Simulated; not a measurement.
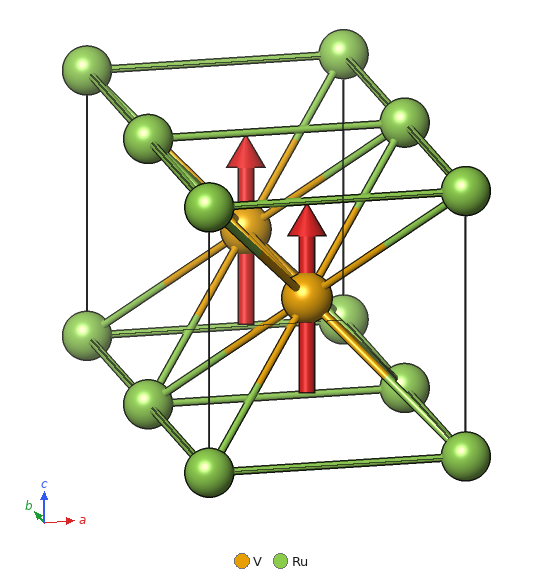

The figure gives a ball-and-stick picture of the atoms, viewed slightly off an axis. The simulation cell is drawn as a box. Arrows are the site magnetic moments above 0.25 μB; longer means larger, and red and blue are up and down (without spin-orbit coupling the axis itself is arbitrary).

This is the state reached for VRu. The calculation used DFT PBE, scalar-relativistic, plane waves, PAW, with an energy cutoff of 420 eV, a 12×6×12 sampling of the Brillouin zone, Gaussian smearing of 0.05 eV, collinear spins.

Q: Classify the order and state the moments.

A: Ferromagnetic (within this cell). Site moments: 2 V +0.5 μB. The net spin moment of the whole cell is 1.1 μB.

The structure was taken from a structure as deposited in the Crystallography Open Database. Earlier steps of the study, as a rule a relaxation of our own, may have changed the cell and positions, so they can lie some per cent off the listed ones. It went into a calculation with the program.

Cost: the PBE single point behind this (4 atoms in its input) took 2.8 min (wall time) on 4 threads of Arm Neoverse V2, with a peak memory of 2.2 GiB. The host was shared, and the program was a development build.
